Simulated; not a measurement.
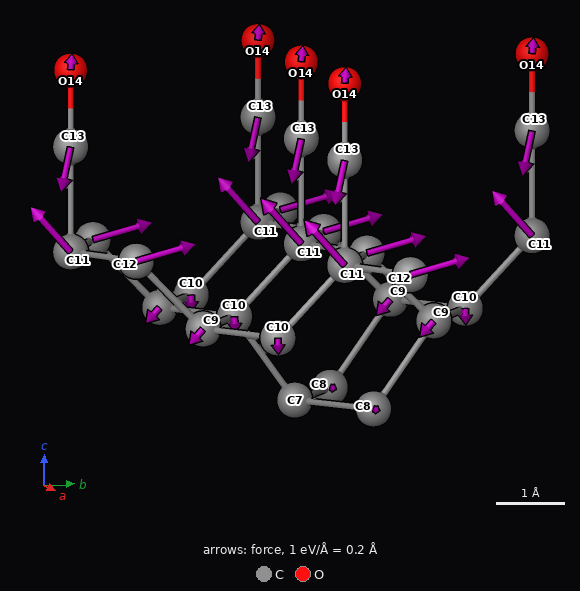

Starting geometry of a slab of composition C$_{13}$O (cut from the Fd-3m phase) with the computed forces as purple arrows. A ball-and-stick model of the atoms within 4.2 Å of the atom that moves most (axes of the 3 × 2 repeat of the cell, outlined in the plane, without the vacuum), seen slightly off an axis.

Case: CO put at a top C site. The slab is the (1 1 0) face of C with CO on it. 6 atoms are held fixed.

These are results of an electronic-structure code, DFT PBEsol, scalar-relativistic, plane waves, PAW, not measurements.

The input:
```yaml
crystal:
  lattice:
    - [2.5129226041, 0.0, 0.0]
    - [0.0, 3.5538092279, 0.0]
    - [0.0, 0.0, 26.4323065103]
  atoms:
    - { symbol: C, position: [0.5, 0.0, 0.3215761741] }
    - { symbol: C, position: [0.0, 0.25, 0.3215761741] }
    - { symbol: C, position: [0.0, 0.5, 0.3691112351] }
    - { symbol: C, position: [0.5, 0.75, 0.3691112351] }
    - { symbol: C, position: [0.5, 0.0, 0.4166462961] }
    - { symbol: C, position: [0.0, 0.25, 0.4166462961] }
    - { symbol: C, position: [0.0, 0.5012213665, 0.4639707316] }
    - { symbol: C, position: [0.5, 0.7487786335, 0.4639707316] }
    - { symbol: C, position: [0.5, 0.0097937655, 0.5127526596] }
    - { symbol: C, position: [0.0, 0.2402062345, 0.5127526596] }
    - { symbol: C, position: [0.0, 0.5296167306, 0.5526411805] }
    - { symbol: C, position: [0.5, 0.7203832694, 0.5526411805] }
    - { symbol: C, position: [0.0, 0.5296167306, 0.6124165164] }
    - { symbol: O, position: [0.0, 0.5296167306, 0.6559238811] }
basis:
  ecutwfc: 420
kpoints:
  mp_grid: { grid: [11, 8, 1] }
hamiltonian:
  xc: pbesol
scf:
  occupations: { method: gaussian, width: 0.05 }
output:
  forces: true
  eigenvalues: true
relax:
  adjacent_minimum: "off"
  f_tol: 0.03
  max_steps: 70
  constraints: [{ sites: [0, 1, 2, 3, 4, 5] }]
efield:
  axis: 3
  dipole_correction: true
  ramp_width: 0.04
```

Run as
```bash
dft run input.yaml --threads 1 --pin off --max-ram 2560MiB --backend cpu --events-out ev --progress --plain --runs-dir out
```

> Is this structure relaxed? If not, where do the atoms go?

It isn't relaxed: the largest force vector, on C atoms, is 4.86 eV/Å. The final displacements have little in common with the starting forces (cosine between the two patterns 0.24). Over 11 accepted moves (12 points after the start) the energy falls by 1.779 eV per cell of the calculation. Largest force component left free by the constraints: 4.7 eV/Å at the start, 0.014 eV/Å at the end. The line search rejected the trial step at point 9 of the run, counted from 0. The largest move is that of C13, 1.12 Å at 77° to the normal (−c side). Largest moves by element: C 1.12 Å, O 1.11 Å. The lattice vectors keep their values. Among the contacts that change: C11–C12 1.428 → 1.539 Å, C10–C11 1.473 → 1.570 Å, C11–C13 1.580 → 1.519 Å, C7–C10 1.588 → 1.535 Å. Bond angles that change, for instance: C11–C13–O14 180.0° → 138.0°, C10–C11–C13 135.7° → 103.2°, C12–C11–C13 90.0° → 112.9°.

Limits of the set-up: the periodic images lie only 2.5 Å apart, so the values are limited by the cell's size.

The PBEsol relaxation behind this (14 atoms in its input) took 19 min of wall time on one thread of Intel Xeon at 2.5 GHz (Skylake/Cascade Lake), with a peak memory of 0.55 GiB. The host was shared, so the time is rough. The program was a development build.
